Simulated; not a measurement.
## Field-gradient calculation, with input and output: MnO (part 2 of 2)

Continued. System: MnO (4 atoms in the cell). Method: DFT, PBEsol, PAW with the program's default frozen-core files, scalar-relativistic, spin-polarised; cutoff 420 eV, 14×14×8 k-mesh, Fermi–Dirac smearing of 0.05 eV, collinear spins. The structure derives from an entry of the Crystallography Open Database. It belongs to a series of runs on one base structure; here: equal xy, yz and zx shear strains of -3 %, PAW files.

Geometry of the input (Å; fractional positions):
```
3.3717  -0.0506  -0.0506
-1.7297  2.9453  -0.0185
-0.0808  -0.0808  5.3855
Mn 0.3333  0.6667  0.0110
Mn 0.6667  0.3333  0.5110
O  0.3333  0.6667  0.3755
O  0.6667  0.3333  0.8755
```

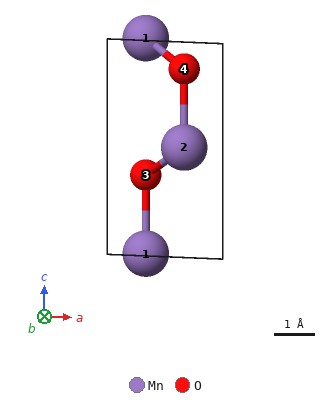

*The structure as given in the input (ball-and-stick view of the cell of the calculation, along the b axis; atoms are numbered from 1 in the order of the input). An atom can appear more than once, as a periodic image.*

### Log, continued
```
SCF iter   1: F=—  HF=-8859.095116 eV  |F-HF|=—  |Δ(HF+E_count)|=         —  Δρ=1.34e-1 (↑1.34e-1 ↓5.45e-2)  dr2=9.80e0  dr2_m=2.42e0  M=9.725 μB ∫|m|=9.725 μB  β_m=0.30  ethr=3.10e-3  ⟨swp⟩=5.0  Hψ=160703  notcnv=0
Mixer restart at iter 1: flushing history
preconditioner: auto → Kerker (q_TF=auto, 2.625 Å⁻¹)  [metal: Δε(μ)=0.002 eV  Ē_g=9.597 eV  σ=0.050 eV  W_gap=0.01  n_scr=22 (ndim 8)  ℏωp=26.0 eV  f_vac=0.000  D(μ)=2.21/eV (n_scr^D=22)]
spin=Collinear: Kerker preconditioning applied to the charge; magnetization (m = ρ↑ − ρ↓) channel mixes plain (no charge-response kernel on spin).
SCF iter   2: F=—  HF=-8858.550576 eV  |F-HF|=—  |Δ(HF+E_count)|=   5.45e-1  Δρ=7.79e-2 (↑7.79e-2 ↓3.22e-2)  dr2=2.46e0  dr2_m=1.18e0  M=9.946 μB ∫|m|=9.946 μB  β_m=0.46  ethr=3.10e-3  ⟨swp⟩=3.2  Hψ=110262  notcnv=0  defer=2497
SCF iter   3: F=—  HF=-8858.492388 eV  |F-HF|=—  |Δ(HF+E_count)|=   5.82e-2  Δρ=1.74e-2 (↑1.74e-2 ↓1.35e-2)  dr2=3.70e-1  dr2_m=5.24e-2  M=9.962 μB ∫|m|=9.962 μB  β_m=0.55  ethr=3.10e-3  ⟨swp⟩=2.9  Hψ=87990  notcnv=0  defer=2489
SCF iter   4: F=—  HF=-8858.449661 eV  |F-HF|=—  |Δ(HF+E_count)|=   4.27e-2  Δρ=6.38e-3 (↑6.38e-3 ↓5.86e-3)  dr2=7.45e-2  dr2_m=3.19e-3  M=9.979 μB ∫|m|=9.979 μB  β_m=0.77  ethr=8.80e-4  ⟨swp⟩=2.1  Hψ=67392  notcnv=0  defer=2487
SCF iter   5: F=—  HF=-8858.454472 eV  |F-HF|=—  |Δ(HF+E_count)|=         —  Δρ=4.38e-3 (↑4.38e-3 ↓2.12e-3)  dr2=1.22e-2  dr2_m=1.39e-3  M=9.982 μB ∫|m|=9.982 μB  β_m=0.77  ethr=1.77e-4  ⟨swp⟩=2.0  Hψ=77359  notcnv=0  defer=2487
Mixer restart at iter 5: flushing history
SCF iter   6: F=—  HF=-8858.456775 eV  |F-HF|=—  |Δ(HF+E_count)|=   2.30e-3  Δρ=1.69e-3 (↑1.69e-3 ↓9.40e-4)  dr2=2.94e-3  dr2_m=2.43e-4  M=9.987 μB ∫|m|=9.987 μB  β_m=0.73  ethr=2.90e-5  ⟨swp⟩=2.0  Hψ=89045  notcnv=0  defer=2487
SCF iter   7: F=—  HF=-8858.456997 eV  |F-HF|=—  |Δ(HF+E_count)|=   2.22e-4  Δρ=8.50e-4 (↑8.50e-4 ↓6.42e-4)  dr2=1.00e-3  dr2_m=4.20e-5  M=9.985 μB ∫|m|=9.985 μB  β_m=0.86  ethr=7.01e-6  ⟨swp⟩=2.3  Hψ=86539  notcnv=0  defer=2487
SCF iter   8: F=—  HF=-8858.457652 eV  |F-HF|=—  |Δ(HF+E_count)|=   6.55e-4  Δρ=2.68e-4 (↑2.54e-4 ↓2.68e-4)  dr2=1.96e-4  dr2_m=2.57e-6  M=9.986 μB ∫|m|=9.986 μB  β_m=0.93  ethr=2.39e-6  ⟨swp⟩=1.9  Hψ=59449  notcnv=0  defer=2487
SCF iter   9: F=—  HF=-8858.457801 eV  |F-HF|=—  |Δ(HF+E_count)|=   1.49e-4  Δρ=1.53e-4 (↑1.53e-4 ↓8.50e-5)  dr2=1.82e-5  dr2_m=1.34e-6  M=9.986 μB ∫|m|=9.986 μB  β_m=0.97  ethr=4.66e-7  ⟨swp⟩=2.0  Hψ=62104  notcnv=0  defer=2485
SCF iter  10: F=—  HF=-8858.457760 eV  |F-HF|=—  |Δ(HF+E_count)|=   4.13e-5  Δρ=1.95e-5 (↑1.74e-5 ↓1.95e-5)  dr2=7.82e-7  dr2_m=2.37e-8  M=9.986 μB ∫|m|=9.986 μB  β_m=0.98  ethr=4.33e-8  ⟨swp⟩=2.6  Hψ=75794  notcnv=0  defer=2483
SCF iter  11: F=—  HF=-8874.998338 eV  |F-HF|=—  |Δ(HF+E_count)|=         —  Δρ=4.54e-1 (↑4.54e-1 ↓4.31e-1)  dr2=2.34e-1  dr2_m=9.49e1  M=0.076 μB ∫|m|=8.842 μB  β_m=1.00  ethr=1.86e-9  ⟨swp⟩=2.0  Hψ=77533  notcnv=0  defer=2483
Mixer restart at iter 11: flushing history
SCF iter  12: F=—  HF=-8859.394515 eV  |F-HF|=—  |Δ(HF+E_count)|=    1.56e1  Δρ=5.01e-2 (↑6.71e-3 ↓5.01e-2)  dr2=9.18e-1  dr2_m=3.16e-1  M=-0.004 μB ∫|m|=9.098 μB  β_m=0.98  ethr=1.19e-4  ⟨swp⟩=4.0  Hψ=128203  notcnv=0  defer=2485
SCF iter  13: F=—  HF=-8859.400146 eV  |F-HF|=—  |Δ(HF+E_count)|=   5.63e-3  Δρ=4.53e-2 (↑1.26e-2 ↓4.53e-2)  dr2=1.06e0  dr2_m=1.53e-1  M=0.046 μB ∫|m|=8.989 μB  β_m=0.74  ethr=1.19e-4  ⟨swp⟩=3.8  Hψ=124995  notcnv=0  defer=4239
SCF iter  14: F=—  HF=-8859.003842 eV  |F-HF|=—  |Δ(HF+E_count)|=   3.96e-1  Δρ=4.24e-3 (↑3.37e-3 ↓4.24e-3)  dr2=1.95e-3  dr2_m=6.48e-3  M=-0.003 μB ∫|m|=9.092 μB  β_m=0.87  ethr=1.19e-4  ⟨swp⟩=3.6  Hψ=112513  notcnv=0  defer=4212
SCF iter  15: F=—  HF=-8859.006056 eV  |F-HF|=—  |Δ(HF+E_count)|=   2.21e-3  Δρ=2.52e-3 (↑2.52e-3 ↓1.13e-3)  dr2=5.23e-3  dr2_m=5.85e-4  M=0.002 μB ∫|m|=9.107 μB  β_m=0.72  ethr=4.63e-6  ⟨swp⟩=2.0  Hψ=95859  notcnv=0  defer=4218
SCF iter  16: F=—  HF=-8859.004695 eV  |F-HF|=—  |Δ(HF+E_count)|=   1.36e-3  Δρ=1.11e-3 (↑3.88e-4 ↓1.11e-3)  dr2=8.48e-4  dr2_m=1.99e-4  M=-0.001 μB ∫|m|=9.105 μB  β_m=0.80  ethr=4.63e-6  ⟨swp⟩=2.0  Hψ=88827  notcnv=0  defer=4217
SCF iter  17: F=—  HF=-8859.004535 eV  |F-HF|=—  |Δ(HF+E_count)|=   1.60e-4  Δρ=4.45e-4 (↑2.80e-4 ↓4.45e-4)  dr2=6.11e-5  dr2_m=5.73e-5  M=-0.002 μB ∫|m|=9.105 μB  β_m=0.82  ethr=2.02e-6  ⟨swp⟩=2.3  Hψ=64753  notcnv=0  defer=4217
SCF iter  18: F=—  HF=-8859.004534 eV  |F-HF|=—  |Δ(HF+E_count)|=   1.28e-6  Δρ=1.96e-4 (↑8.11e-5 ↓1.96e-4)  dr2=2.91e-5  dr2_m=2.78e-6  M=-0.002 μB ∫|m|=9.105 μB  β_m=0.91  ethr=1.45e-7  ⟨swp⟩=1.5  Hψ=55860  notcnv=0  defer=4217
SCF iter  19: F=—  HF=-8859.004537 eV  |F-HF|=—  |Δ(HF+E_count)|=   3.10e-6  Δρ=7.85e-5 (↑3.06e-5 ↓7.85e-5)  dr2=5.49e-6  dr2_m=7.67e-7  M=-0.002 μB ∫|m|=9.105 μB  β_m=0.95  ethr=6.93e-8  ⟨swp⟩=2.0  Hψ=74852  notcnv=0  defer=4217
SCF iter  20: F=—  HF=-8859.004537 eV  |F-HF|=—  |Δ(HF+E_count)|=   1.62e-7  Δρ=2.29e-5 (↑1.38e-5 ↓2.29e-5)  dr2=8.37e-7  dr2_m=3.78e-8  M=-0.002 μB ∫|m|=9.105 μB  β_m=0.96  ethr=1.31e-8  ⟨swp⟩=1.8  Hψ=57001  notcnv=0  defer=4217
SCF iter  21: F=—  HF=-8859.004537 eV  |F-HF|=—  |Δ(HF+E_count)|=   6.30e-8  Δρ=4.66e-6 (↑3.88e-6 ↓4.66e-6)  dr2=4.92e-8  dr2_m=1.29e-9  M=-0.002 μB ∫|m|=9.105 μB  β_m=0.98  ethr=1.99e-9  ⟨swp⟩=2.1  Hψ=60262  notcnv=0  defer=4217
SCF iter  22: F=-8859.004537 eV  HF=-8859.004537 eV  |F-HF|=4.59e-9  |Δ(HF+E_count)|=   4.76e-9  Δρ=2.21e-6 (↑2.21e-6 ↓1.58e-6)  dr2=8.81e-9  dr2_m=2.00e-10  M=-0.002 μB ∫|m|=9.105 μB  ethr=1.17e-10  ⟨swp⟩=10.5  Hψ=299934  notcnv=0
SCF 1 converged in 22 iterations: F = -8859.004537 eV  dr2 = 8.81e-9
  greatest PAW one-centre occupation: 1.004 electrons in one spin orbital (limit 2), on the Mn atom at site 1 (counted from 0), in its partial waves of l = 1
WARN: the starting moments were not kept: 1 of 2 ended reversed and 1 kept their direction, counting a site from 0.1 μB. The largest reversed, site 1 (counted from 0, in the order of the report's site_moments_mub), started with +4.0 μB and closes at -3.7e0 μB in its sphere. The net magnetisation is 2.1e-3 μB in size, at most 0.1 of the 8 μB that the starting moments add up to as vectors. The SCF closed on another magnetic arrangement than the starting moments describe; that does not show which of the two is lower. To try another start: change the starting moments (crystal.atoms[].spin, magnetization.per_species, magnetization.initial_magnetization, or on a non-collinear deck that types none of these the spinor_matrix: blocks that start its atoms; where the total moment is fixed, keep their sum and leave initial_magnetization as it is; typed ones take the place of any that the run laid by itself, positive ones on a crystal's lanthanoids without a Hubbard term where scf.initial_density.shell_occupations: [] is typed); see also scf.mixing.spin_hold.
SCF converged after 22 iterations
Magnetization: -0.0021 μB (20.9989 up, 21.0011 down)
Absolute magnetization: 9.1051 μB (∫|ρ↑−ρ↓|, with the PAW one-centre terms)
Spin contamination: 4.6280 ħ² per cell (⟨S²⟩ above its minimum at these occupations)
Per-site moments (μB) at R_I (Å): [(3.6745411797739513, 0.8099479763748154), (-3.6771363974787117, 0.8099479763748151), (-0.07993732426331483, 0.8099479763748154), (0.08038053206941508, 0.8099479763748151)]
Free energy (F): -8859.004537 eV
Harris-Foulkes:  -8859.004537 eV  (|F-HF|=4.59e-9)
Internal energy: -8859.002246 eV  (E = F + TS)
E sigma→0 (E₀):  -8859.003391 eV
Entropy (-TS):   -0.002290 eV (-0.573 meV/atom)
Fermi energy:    10.034324 eV
--- Per-component energies (eV) ---
  E_band       = -617.706850
  E_kinetic    = 945.592390
  E_local      = -5213.476578  (includes V_loc(G=0)·N_el)
  E_nonlocal   = 604.109928
  E_hartree    = 2099.112266
  E_xc         = -364.377184
  E_vxc        = -467.795663  (∫ρ·V_xc dr)
  E_paw        = -2857.558376  (= ΣΔE_a)
  E_vpaw       = -684.370999  (= ΣTr[D̂ρ^β])
  E_aug_tail   = 0.004803  (compensation charges beyond the density's cutoff)
  E_ewald      = -4072.819372
  E_core_change = 0.409876  (= ΣΔE_core)
  E_smearing   = -0.002290  (= −TS)
  E_closure    = 0.000000  (closes the sum)
  Σ components = -8859.004537   (vs F -8859.004537, Δ=0.00e0)
--- Forces (eV/Å), atoms counted from 1 ---
  atom   1  Mn     0.18194068     0.08226434    -0.01524680
  atom   2  Mn    -0.02442192     0.07353310    -0.02916804
  atom   3  O      0.05728137    -0.07235122     0.02816487
  atom   4  O     -0.21479582    -0.08344611     0.01623563
  max |Σ_I F_I| component: 1.43e-5 eV/Å
--- Stress (GPa, compression-positive) ---
       -5.614342       1.456201       0.741684
        1.456201      -5.640255       0.737948
        0.741684       0.737948      -6.178796
  P = ⅓ Tr σ = -5.8111 GPa (-58.111 kbar)
--- PAW observables at the nuclei: V_zz in 10²¹ V/m², potentials from the cell's mean, atoms counted from 1 ---
  atom   1  Mn V_zz =    -2.355042   η = 0.7688   by run symmetry: allowed
            electrostatic potential = -3028.895899 V   contact ρ = 87578.465266 e/Å³   contact ρ_s (e/Å³): all electrons -3.650666, valence +5.460889
  atom   2  Mn V_zz =    -2.339998   η = 0.4651   by run symmetry: allowed
            electrostatic potential = -3028.898787 V   contact ρ = 87578.404757 e/Å³   contact ρ_s (e/Å³): all electrons +3.664167, valence -5.453612
  atom   3  O  V_zz =    -0.444589   η = 0.4751   by run symmetry: allowed
            electrostatic potential = -622.756357 V   contact ρ = 2143.504000 e/Å³   contact ρ_s (e/Å³): all electrons -0.968905, valence -1.089925
  atom   4  O  V_zz =    -0.320376   η = 0.3714   by run symmetry: allowed
            electrostatic potential = -622.751607 V   contact ρ = 2143.506485 e/Å³   contact ρ_s (e/Å³): all electrons +0.973398, valence +1.094977
--- Band table (eV; the first three rows and the last of 1576) ---
  k-point 0 ↑: bands = ["-70.8523", "-66.2751", "-39.7538", "-39.7402", "-39.7116", "-35.2724", "-35.2349", "-35.2212", "-9.2777", "-8.7209", "3.6852", "4.5309", "4.5760", "4.6809", "5.3842", "5.4945", "7.9040", "7.9401", "9.0878", "9.6152", "9.7933", "9.9212", "12.0153", "12.0856", "12.9786", "13.4213", "13.4905", "14.9263", "16.9375", "22.1998"]
  k-point 1 ↑: bands = ["-70.8523", "-66.2751", "-39.7538", "-39.7402", "-39.7116", "-35.2725", "-35.2349", "-35.2212", "-9.2588", "-8.7392", "3.6836", "4.5299", "4.5683", "4.6135", "5.3750", "5.4849", "7.9189", "7.9520", "9.1005", "9.7958", "9.8227", "9.9489", "12.0152", "12.0841", "12.9590", "13.4035", "13.4738", "14.6403", "17.2486", "22.1753"]
  k-point 2 ↑: bands = ["-70.8523", "-66.2751", "-39.7538", "-39.7402", "-39.7115", "-35.2726", "-35.2349", "-35.2212", "-9.2064", "-8.7900", "3.6917", "4.4068", "4.5341", "4.5838", "5.3530", "5.4621", "7.9548", "7.9806", "9.1800", "9.8254", "9.9559", "10.3634", "12.0157", "12.0809", "12.8464", "13.3593", "13.4320", "14.1102", "17.9154", "21.7639"]
  k-point 787 ↓: bands = ["-70.8476", "-66.2797", "-39.7673", "-39.7474", "-39.7054", "-35.2732", "-35.2653", "-35.2421", "-8.7911", "-8.6362", "3.4214", "3.6980", "4.8190", "4.8992", "5.2155", "5.5159", "8.0600", "8.1088", "8.2851", "9.2068", "9.3285", "11.5912", "11.9170", "12.2853", "12.6863", "12.9579", "14.8235", "15.6302", "16.8404", "17.6453"]
```

### File rho_z.tsv
```
# z_ang	rho[e/angstrom^3]	rho_spin[e/angstrom^3]
# format = dft-planar-average/11
# lattice	3.371700929	-0.050575514	-0.050575514
# lattice	-1.729650145	2.945266416	-0.018511923
# lattice	-0.080782500	-0.080782500	5.385500000
# sites	4
# site	25	-0.030085163	1.945767063	0.029825293
# site	25	1.629973945	0.906761836	2.711887430
# site	8	-0.059531192	1.916321034	1.992893898
# site	8	1.600527916	0.877315807	4.674956035
0.000000	1.847294e0	5.199560e-1
0.134668	1.767069e0	5.161703e-1
0.269336	1.424649e0	4.282000e-1
0.404003	9.691906e-1	3.037913e-1
0.538671	5.720787e-1	1.910940e-1
0.673339	3.161985e-1	1.112120e-1
0.808007	1.891913e-1	6.129924e-2
0.942675	1.423865e-1	3.097669e-2
1.077342	1.383666e-1	1.200578e-2
1.212010	1.625485e-1	-5.769803e-4
1.346678	2.151583e-1	-9.717285e-3
1.481346	3.059206e-1	-1.746788e-2
1.616013	4.417689e-1	-2.557057e-2
1.750681	6.021897e-1	-3.504253e-2
1.885349	7.486863e-1	-4.750473e-2
2.020017	8.640292e-1	-6.935935e-2
2.154685	9.723317e-1	-1.121255e-1
2.289352	1.129628e0	-1.888273e-1
2.424020	1.377042e0	-3.044596e-1
2.558688	1.667454e0	-4.341104e-1
2.693356	1.847401e0	-5.203548e-1
2.828024	1.767169e0	-5.165732e-1
2.962691	1.424712e0	-4.284710e-1
3.097359	9.692338e-1	-3.039262e-1
3.232027	5.721219e-1	-1.911594e-1
3.366695	3.162397e-1	-1.112507e-1
3.501363	1.892212e-1	-6.132357e-2
3.636030	1.424013e-1	-3.099033e-2
3.770698	1.383675e-1	-1.200980e-2
3.905366	1.625382e-1	5.838263e-4
4.040034	2.151398e-1	9.737942e-3
4.174701	3.058983e-1	1.750654e-2
4.309369	4.417477e-1	2.562846e-2
4.444037	6.021674e-1	3.510137e-2
4.578705	7.486591e-1	4.752691e-2
4.713373	8.640141e-1	6.933603e-2
4.848040	9.723501e-1	1.120903e-1
4.982708	1.129665e0	1.887886e-1
5.117376	1.377050e0	3.043562e-1
5.252044	1.667396e0	4.338567e-1
```

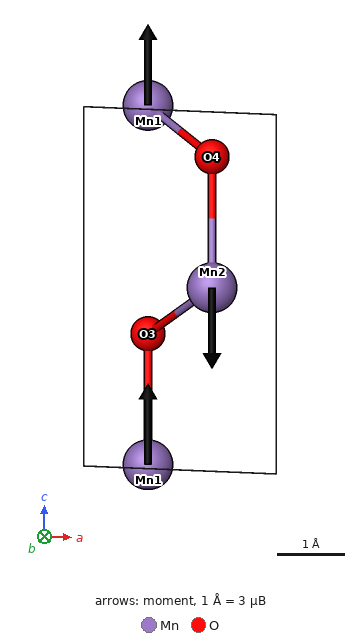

*Magnetic moments of the sites as black arrows (ball-and-stick view of the cell of the calculation, along the b axis; atoms are numbered from 1 in the order of the input); small moments hardly show. The run is collinear, so the axis drawn is arbitrary.*

Site moments: Mn2 (−3.68 μB); Mn1 (3.67 μB); O4 (0.08 μB); O3 (−0.08 μB). They are counted near the atoms and needn't add up to the moment of the cell.

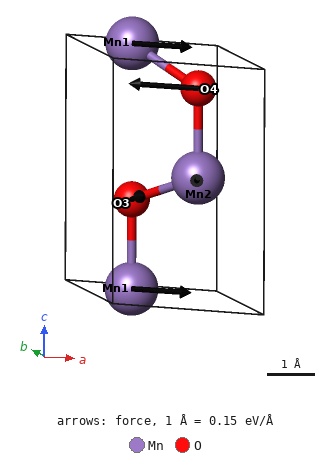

*Forces on the atoms as black arrows (ball-and-stick view of the cell of the calculation, seen slightly off an axis; atoms are numbered from 1 in the order of the input).*

The largest act on O4 (0.23 eV/Å); Mn1 (0.20 eV/Å); O3 (0.10 eV/Å); Mn2 (0.08 eV/Å). The geometry is not a stationary point of this energy.

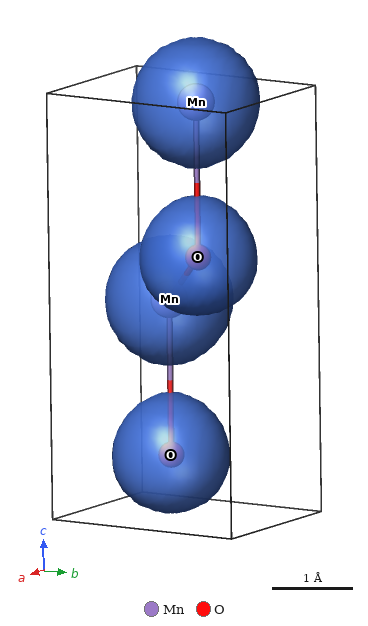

*Isosurface of the valence electron density at 1 e/Å³ (blue), seen slightly off an axis. Sticks mark near contacts. The outline is the cell set on symmetry axes of the magnetic structure.*

At this value the density breaks into separate islands; it holds about 75 % of the electrons treated as valence (semicore included). It is pinched off along the Mn–O (1.96 Å), Mn–O (2.03 Å) and Mn–O (2.08 Å) contacts. On the grid the lowest density along these lines, outside the cores, is 0.68 e/Å³ (Mn–O, 1.96 Å), 0.57 e/Å³ (Mn–O, 2.03 Å) and 0.5 e/Å³ (Mn–O, 2.08 Å). The fields are those of the smooth PAW valence density.

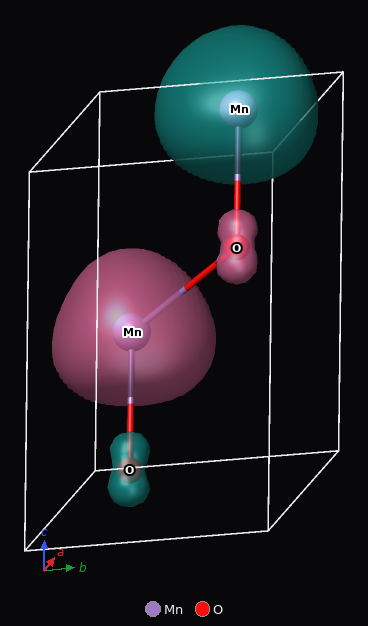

*Isosurfaces of the spin density (up minus down) at +0.1 (teal) and −0.1 e/Å³ (pink), seen at an oblique angle. Sticks mark near contacts. The outline is the cell set on symmetry axes of the magnetic structure.*

The cell of the calculation (4 atoms) carries 0.0 μB net.

### Summary

- outcome: converged
- space group (tolerance 0.01 Å): P1 (1)
- electrons treated: 42
- free energy: −8859.0045 eV
- Fermi energy: 10.034 eV
- net moment of the cell: 0.00 μB
- integrated absolute moment: 9.11 μB
- pressure: −5.81 GPa
- field gradient V_zz (10²¹ V/m²): Mn −2.36, Mn −2.34, O −0.44, O −0.32
- largest force (length of the vector): 0.231 eV/Å
- wall time: 10 min
- peak memory: 2.8 GiB

### Notes

Warnings of the run: starting moments were lost or changed; no lower state was ruled out. The cell is under a tension of 5.8 GPa at this level, so it is not at its volume of zero pressure.

Hardware used: one thread of Arm Neoverse V2. The host was shared, and the program was a development build.
